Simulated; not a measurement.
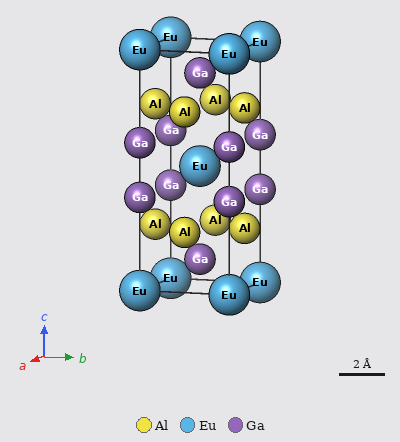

The structure as given in the input (spheres-only view of the cell 2 times as large as that of the calculation, set on its symmetry axes, seen slightly off an axis). An atom can appear more than once, as a periodic image.

# Band-structure calculation, with input and output: EuAl2Ga2 (part 1 of 2)

- system: EuAl2Ga2 (I4/mmm, 5 atoms in the cell)
- method: DFT PBE, spin-orbit coupling, plane waves, PAW

The structure derives from a Materials Project entry. Figures and captions count atoms from 1; the log counts them from 0 in places.

The program's output
```
Warning: output.stress: scf.convergence.dr2_threshold = 1e-7 eV (the SCF's general default) is looser than the 5e-10 eV advised for a printed stress (1e-10 eV for each atom of the cell: 5). What an SCF threshold leaves in a stress goes as its square root, and in the free energy as the threshold itself, and one threshold admits the most on a small cell: of the crystals measured, under no hybrid functional and no lock of the moments, on runs that ended without the residual-converged pass, on stresses that held no estimate of that error, the worst erred by over 100 MPa in a component at 1e-7 eV an atom and by under 5 at 1e-10. Set scf.convergence.dr2_threshold to 5e-10 eV or tighter. The threshold is an SCF's pass mark: one that does not reach it within its budget of iterations ends unconverged, or closes short of it on a stop that the run arms, and scf.convergence.dr2_threshold's page says what that costs each kind of run
Warning: checkpoint.read: basis.fft_grid_basis: the saved state records [[1, 0, 1], [0, 1, 1], [0, 0, 1]]; without it this run's FFT boxes would lie on [[1, 0, 0], [0, 1, 0], [0, 0, 1]]; this run lays them on the saved basis, on which the saved density and orbitals are stored
Eu: projections on atomic orbitals take those of the free atom [Kr 4d10] 4f7 5s2 5p6 5d0 6s2, of charge +0.00 (hamiltonian.pseudopotentials.projection_atoms); the dataset's partial waves leave at most 9.9e-4 of an orbital's norm unspanned inside its sphere
scf.n_extra_bands = 53 over 49 filled bands (N_el = 49.0): the run solves 102 bands
Engine: dft, x86_64-unknown-linux-gnu
Pseudopotentials: kind: paw_fr
Pseudopotential: Al, paw_fr, valence charge 3, recommended cutoff 420 eV (normal), Al.paw#standard-fr
Pseudopotential: Eu, paw_fr, valence charge 17, recommended cutoff 420 eV (normal), Eu.paw#standard-fr
Pseudopotential: Ga, paw_fr, valence charge 13, recommended cutoff 420 eV (normal), Ga.paw#standard-fr
Functional definition: PBE
  parameter kappa = 0.804
  parameter beta = 0.06672455060314922
  exchange = pbe_x(kappa = kappa, mu = beta*pi^2/3)
  correlation = pbe_c(beta = beta)
Crystal: 5 atoms, lattice volume = 101.426 Å³
Basis set: ecut = 420 eV, 2003 PW (Γ), FFT grids on a1+a3, a2+a3, a3, exchange–correlation on 60×60×90 points (8 copies of the dense FFT grid, shifted against one another)
Bands: 102, of which v1, the nominal top of the filled ones, is band 49 counted from 1 (48 counted from 0)
Symmetry: 8 space group operations + 8 with time reversal
Magnetic group: BNS 139.537 (UNI 1197), of the structure as read, at distance tolerance 4.7e-5 Å
k-points: 102 of 1000 (time reversal used)
Projection manifold: j_resolved (fully-relativistic pseudo-atomic orbitals)
Non-local potential: Al, projectors of the file, l = 0: 2, l = 1: 4, l = 2: 2
Non-local potential: Eu, projectors of the file, l = 0: 3, l = 1: 4, l = 2: 4, l = 3: 6
Non-local potential: Ga, projectors of the file, l = 0: 2, l = 1: 4, l = 2: 6, l = 3: 2
PAW form: soft (Blöchl's): semilocal exchange-correlation on the pseudo side does not see the compensation charge
PAW one-centre angular grid: Al, 110 points (default); XC on 64 Gauss nodes
PAW one-centre angular grid: Eu, 590 points (default); XC on 64 Gauss nodes
PAW one-centre angular grid: Ga, 590 points (default); XC on 64 Gauss nodes
Initial density: read from a saved state, or passed on in memory by an earlier SCF of this step, an earlier step, the calling program or the single point that the run made first
Starting moments: Σ|m| = 6.96 μB on 1 of 5 sites; this step starts from the density that it was given
Initial wavefunctions: pseudopotential atomic-orbital guess
Functional: x = pbe(κ = 0.804, μ = 0.2195149727645171), c = pbe(β = 0.06672455060314922)
iter 1 solved again at ethr=8.37e-6 eV; its pass at ethr=3.10e-3 eV (dr2=4.10e-3 eV) is discarded
SCF iter   1: F=—  HF=-17419.090735 eV  |F-HF|=—  |Δ(HF+E_count)|=         —  Δρ=2.46e-6  dr2=4.15e-9  dr2_m=5.12e-10  ethr=8.37e-6  |M|=6.92e0 ∫|m|=7.08e0 μB  |m|>n=0.0e0 m-floor=0.0e0 τ_xc=9.7e-4 mc-row=0.0e0  β_m=0.30  ⟨swp⟩=8.5  Hψ=89777  notcnv=0  defer=19
eigensolver tolerance schedule: the retry pair's looser diagonalisation over-reported the residual by 988181.15 of it (diagonalisation noise at an unbounded share of the residual, at the tolerance the schedule requests for it); recorded, not acted on — ethr = c·dr2/N_el stays at c = 1.0e-1
preconditioner: auto → Kerker (q_TF=auto, 2.417 Å⁻¹)  [metal: Δε(μ)=0.007 eV  Ē_g=17.211 eV  σ=0.050 eV  W_gap=0.08  n_scr=32 (ndim 8)  ℏωp=25.3 eV  f_vac=0.000  D(μ)=2.14/eV (n_scr^D=10)]
spin=Noncollinear: Kerker preconditioning applied to the charge; magnetization (m_x, m_y, m_z) channels mix plain (no charge-response kernel on spin).
SCF iter   2: F=—  HF=-17419.090774 eV  |F-HF|=—  |Δ(HF+E_count)|=   3.86e-5  Δρ=6.59e-7  dr2=5.30e-10  dr2_m=7.90e-11  ethr=8.47e-12  |M|=6.92e0 ∫|m|=7.08e0 μB  |m|>n=0.0e0 m-floor=0.0e0 τ_xc=9.7e-4 mc-row=0.0e0  β_m=0.28  ⟨swp⟩=15.6  Hψ=94949  notcnv=0
SCF iter   3: F=-17419.090774 eV  HF=-17419.090774 eV  |F-HF|=4.37e-11  |Δ(HF+E_count)|=  6.55e-11  Δρ=5.34e-7  dr2=3.60e-10  dr2_m=5.26e-11  ethr=1.08e-12  |M|=6.92e0 ∫|m|=7.08e0 μB  |m|>n=0.0e0 m-floor=0.0e0 τ_xc=9.7e-4 mc-row=0.0e0  ⟨swp⟩=4.6  Hψ=36648  notcnv=0
SCF 1 converged in 3 iterations: F = -17419.090774 eV  dr2 = 3.60e-10
  greatest PAW one-centre occupation: 0.993 electrons in one spin orbital (limit 2), on the Ga atom at site 3 (counted from 0), in its partial waves of l = 2
NSCF: frozen V_eff on 94 k-points
NSCF: frozen V_eff on 288 k-points
SCF converged after 3 iterations
Magnetization: |M| = 6.9221 μB,  M = (-0.0000, -0.0000, +6.9221) μB
Absolute magnetization: 7.0794 μB (∫|m|, with the PAW one-centre terms)
  site 0: m = (-0.0000, +0.0000, -0.0107) μB, |m| = 0.0107 μB  (R = 1.08 Å)
  site 1: m = (+0.0000, -0.0000, -0.0107) μB, |m| = 0.0107 μB  (R = 1.08 Å)
  site 2: m = (-0.0000, -0.0000, +6.7147) μB, |m| = 6.7147 μB  (R = 1.35 Å)
  site 3: m = (-0.0000, +0.0000, -0.0075) μB, |m| = 0.0075 μB  (R = 1.03 Å)
  site 4: m = (+0.0000, +0.0000, -0.0075) μB, |m| = 0.0075 μB  (R = 1.03 Å)
Free energy (F): -17419.090774 eV
Harris-Foulkes:  -17419.090774 eV  (|F-HF|=4.37e-11)
Internal energy: -17419.088103 eV  (E = F + TS)
E sigma→0 (E₀):  -17419.089439 eV
Entropy (-TS):   -0.002670 eV (-0.534 meV/atom)
Fermi energy:    10.253283 eV
--- Per-component energies (eV) ---
  E_band       = -56.952153
  E_kinetic    = 632.993263
  E_local      = -6253.669642  (includes V_loc(G=0)·N_el)
  E_nonlocal   = 1331.568332
  E_hartree    = 2825.692986
  E_xc         = -398.354437
  E_vxc        = -381.339270  (∫ρ·V_xc dr)
  E_paw        = -11300.395317  (= ΣΔE_a)
  E_vpaw       = -1037.890395  (= ΣTr[D̂ρ^β])
  E_aug_tail   = -0.000210  (compensation charges beyond the density's cutoff)
  E_ewald      = -4256.923079
  E_smearing   = -0.002670  (= −TS)
  E_closure    = 0.000000  (closes the sum)
  Σ components = -17419.090774   (vs F -17419.090774, Δ=0.00e0)
--- Forces (eV/Å), atoms counted from 1 ---
  atom   1  Al     0.00000000     0.00000000     0.00000000
  atom   2  Al     0.00000000    -0.00000000     0.00000000
  atom   3  Eu     0.00000000     0.00000000     0.00000000
  atom   4  Ga    -0.00000000     0.00000000     0.00183226
  atom   5  Ga     0.00000000     0.00000000    -0.00183226
  max |Σ_I F_I| component: 9.11e-18 eV/Å
--- Stress (GPa, compression-positive) ---
       -0.005379       0.000000       0.000000
        0.000000      -0.005379       0.000000
        0.000000       0.000000      -0.002742
  P = ⅓ Tr σ = -0.0045 GPa (-0.045 kbar)
--- Band table (eV; the first three rows and the last of 102) ---
  k-point 0: bands = ["-31.1902", "-28.1687", "-12.1571", "-11.4815", "-8.8135", "-7.7730", "-7.2133", "-6.6410", "-5.0373", "-5.0360", "-4.9669", "-4.9657", "-4.9561", "-4.9544", "-4.9459", "-4.9451", "-4.5581", "-4.5575", "-4.5563", "-4.5533", "-4.4996", "-4.4991", "-4.4683", "-4.4683", "-4.4456", "-4.4435", "-4.4114", "-4.4078", "-0.1697", "-0.1169", "4.3916", "4.4308", "4.9996", "5.1218", "7.7858", "7.8210", "7.8610", "7.8947", "9.0613", "9.2952", "9.3830", "9.6229", "9.6272", "9.6747", "9.7170", "9.7377", "9.8122", "10.0991", "10.1875", "10.3702", "10.6239", "10.7328", "10.7328", "10.8232", "10.9831", "13.0697", "13.0862", "13.5544", "13.8666", "14.1640", "14.1838", "14.1885", "14.2853", "14.3007", "14.3587", "14.4155", "14.4283", "14.5449", "14.7694", "15.2121", "15.2426", "15.2860", "16.2533", "16.3657", "16.4886", "16.6348", "16.6759", "16.7687", "17.0970", "17.2818", "17.6609", "17.7550", "18.1021", "18.1229", "18.2801", "18.2987", "18.3029", "18.3451", "19.5564", "19.5901", "19.8403", "19.8487", "19.8718", "20.0992", "21.2120", "21.4821", "22.1967", "22.4993", "22.5837", "22.9205", "24.8280", "25.7634"]
  k-point 1: bands = ["-31.1896", "-28.1678", "-12.1628", "-11.4826", "-8.8271", "-7.7811", "-7.2111", "-6.6615", "-5.0370", "-5.0357", "-4.9697", "-4.9684", "-4.9562", "-4.9555", "-4.9432", "-4.9403", "-4.5581", "-4.5578", "-4.5575", "-4.5557", "-4.4970", "-4.4958", "-4.4678", "-4.4678", "-4.4450", "-4.4425", "-4.4112", "-4.4081", "0.0002", "0.0573", "4.3277", "4.3571", "5.1250", "5.2450", "6.9845", "7.0435", "7.7048", "7.8070", "8.9893", "9.1333", "9.3235", "9.4704", "9.6147", "9.6222", "9.6330", "9.7428", "9.8160", "9.8441", "10.1794", "10.4918", "10.7510", "11.0813", "11.3226", "11.4972", "11.5329", "12.9761", "13.5148", "13.8881", "14.0848", "14.1479", "14.1515", "14.2311", "14.2626", "14.3500", "14.4250", "14.4860", "14.5222", "14.6404", "14.8588", "14.9639", "15.0129", "15.1172", "15.3443", "15.3632", "15.8639", "16.3394", "16.6133", "16.6977", "16.8832", "17.1060", "17.8351", "18.0293", "18.1619", "18.1995", "18.2695", "18.3784", "18.4498", "18.6155", "19.8682", "20.2067", "20.3050", "20.5548", "21.4232", "21.6305", "21.7392", "21.9891", "22.5388", "22.8539", "23.6040", "23.7112", "23.9738", "24.5012"]
```

Timing: the run behind this (5 atoms in its input, 3 SCF iterations) needed 1.8 min on 4 threads of AMD EPYC 9R45 (Zen 5), with a peak memory of 3.5 GiB. The command was `dft run input.yaml --threads 4 --pin off --max-ram 7168MiB --backend cpu --events-out ev --progress --plain --runs-dir out`. The host was shared with other jobs. The program was a development build.
